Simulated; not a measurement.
SiO2

Input file:

```
crystal:
  lattice:
    - [4.71155729, 0.0, 0.0]
    - [0.0, 8.09259956, 0.0]
    - [0.0, 0.0, 8.53061019]
  atoms:
    - { symbol: Si, position: [0.14397041, 0.06295585, 0.15908057] }
    - { symbol: Si, position: [0.14397041, 0.43704415, 0.65908057] }
    - { symbol: Si, position: [0.64397041, 0.56295585, 0.84091943] }
    - { symbol: Si, position: [0.35602959, 0.43704415, 0.15908057] }
    - { symbol: Si, position: [0.85602959, 0.56295585, 0.34091943] }
    - { symbol: Si, position: [0.85602959, 0.93704415, 0.84091943] }
    - { symbol: Si, position: [0.64397041, 0.93704415, 0.34091943] }
    - { symbol: Si, position: [0.35602959, 0.06295585, 0.65908057] }
    - { symbol: O, position: [0.58830851, 0.05423892, 0.79900856] }
    - { symbol: O, position: [0.58830851, 0.44576108, 0.29900856] }
    - { symbol: O, position: [0.41169149, 0.55423892, 0.70099144] }
    - { symbol: O, position: [0.25, 0.25, 0.6393333] }
    - { symbol: O, position: [0.08830851, 0.55423892, 0.20099144] }
    - { symbol: O, position: [0.41169149, 0.94576108, 0.20099144] }
    - { symbol: O, position: [0.91169149, 0.05423892, 0.29900856] }
    - { symbol: O, position: [0.0, 0.5, 0.5] }
    - { symbol: O, position: [0.75, 0.75, 0.3606667] }
    - { symbol: O, position: [0.75, 0.75, 0.8606667] }
    - { symbol: O, position: [0.91169149, 0.44576108, 0.79900856] }
    - { symbol: O, position: [0.5, 0.5, 0.0] }
    - { symbol: O, position: [0.25, 0.25, 0.1393333] }
    - { symbol: O, position: [0.08830851, 0.94576108, 0.70099144] }
    - { symbol: O, position: [0.0, 0.0, 0.0] }
    - { symbol: O, position: [0.5, 0.0, 0.5] }
kpoints:
  mp_grid: { grid: [5, 3, 3] }
scf:
  occupations: { method: fermi_dirac, width: 0.02 }
hamiltonian:
  xc: pbe
  pseudopotentials: { kind: paw, frozen_core: stored }
output:
  forces: true
  stress: true
  populations: true
  efg: { quadrupole_moments_barn: { O: -0.02558 } }
  write_density: true
  write_potential: true
  elf: true
  volumetric_format: npy
```

Command:

```sh
dft run input.yaml --threads 1 --pin off --max-ram 3072MiB --backend cpu --events-out ev --progress --plain --runs-dir out
```

Below, planes, directions and counts refer to the conventional cell (a = 4.71 Å, b = 8.09 Å, c = 8.53 Å, α = 90.00°, β = 90.00°, γ = 90.00°).

Space group Pccn; a cell that goes back to a database of computed crystals (as listed there, or changed since), not necessarily the ambient phase; not relaxed (largest force 0.4 eV/Å); computed pressure about 5 GPa in this cell.

Computed with DFT, PBE, plane-wave PAW, default files, scalar-relativistic, frozen cores.

In a PAW calculation such maps are meaningful between the atoms, not at the nuclei.

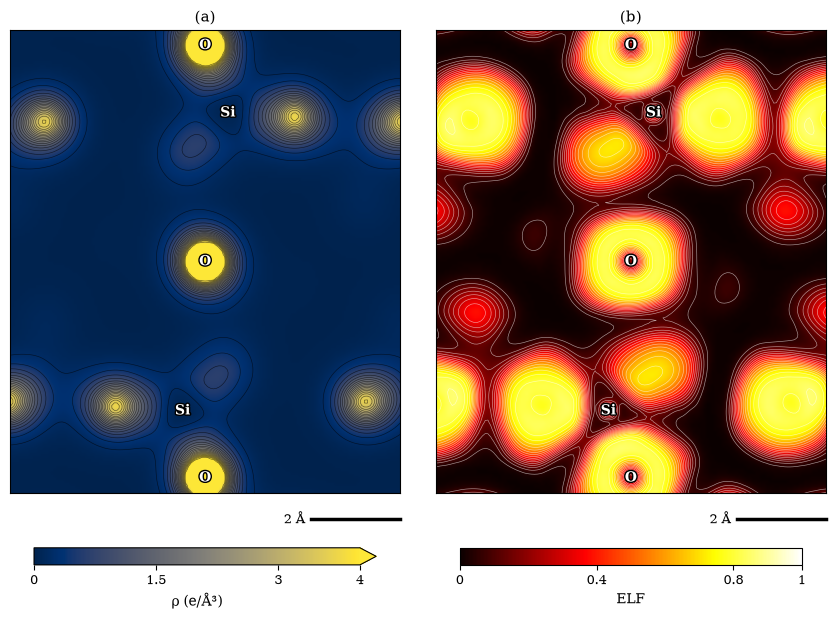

Figure 1. (a) valence charge density (pseudo); (b) electron localisation function on the (101) plane of the conventional cell.

### Read the bonding off the picture.

The section cuts through Si and O sites. Atoms just off the plane (Si, 0.8 Å away and O, 0.5 Å away) can leave unmarked features too. Si–O (1.60 Å): ρ at the midpoint is about 1.3 e/Å³; the ELF peaks at about 0.85 between the atoms: a polar covalent bond. Between the atoms the lowest density in this plane is 0.007 e/Å³. The ELF also peaks beside O, away from the bonds: lone-pair regions.

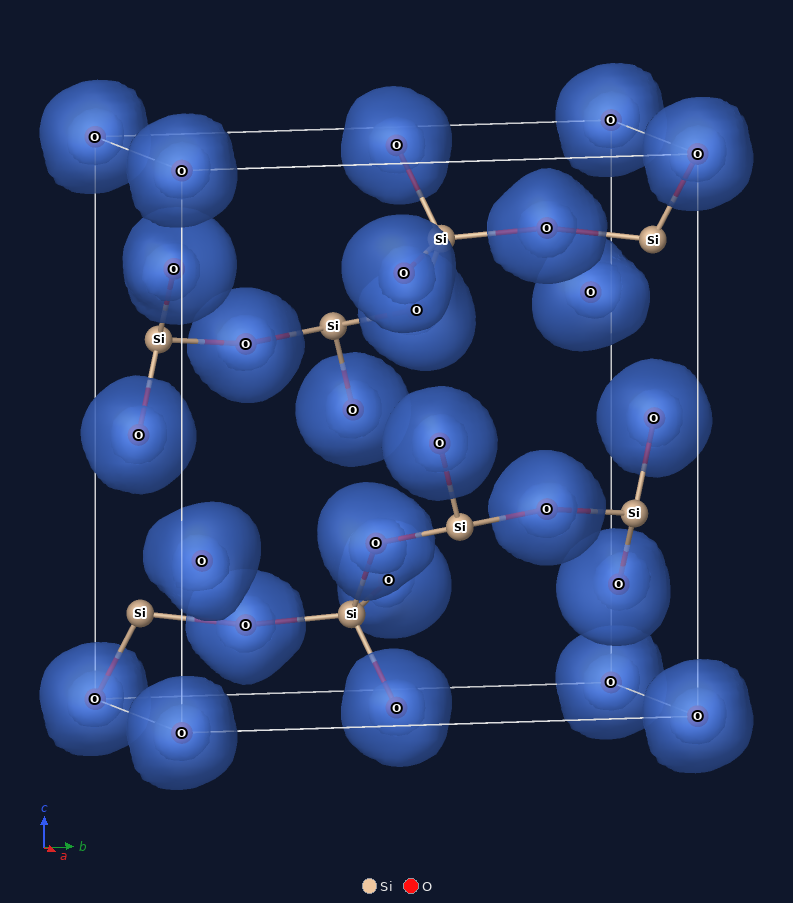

Figure 2. Isosurface of the ELF at 0.75 (blue), seen slightly off an axis. Only the valence region is drawn (cores and ρ < 0.01 e/Å³ removed). Sticks mark near contacts.

### Identify the bonds, lone pairs and shells in this picture.

The ELF exceeds this value in 16 regions on O in which the atom's valence shell and bonds are merged, counted in one cell of 24 atoms. Any copies at cell faces, edges or corners count once.

### Metal or insulator at this level of theory?

It is gapped, with a Kohn–Sham gap of 5.7 eV on the k-point mesh (the band edges may lie off the mesh, which would make the gap smaller).

Run time: the run behind this (24 atoms in its input) took 20 s of wall time on one thread of Intel Xeon 6975P-C (Granite Rapids), with a peak memory of 0.7 GiB. The host was shared with other jobs. The program was a development build.
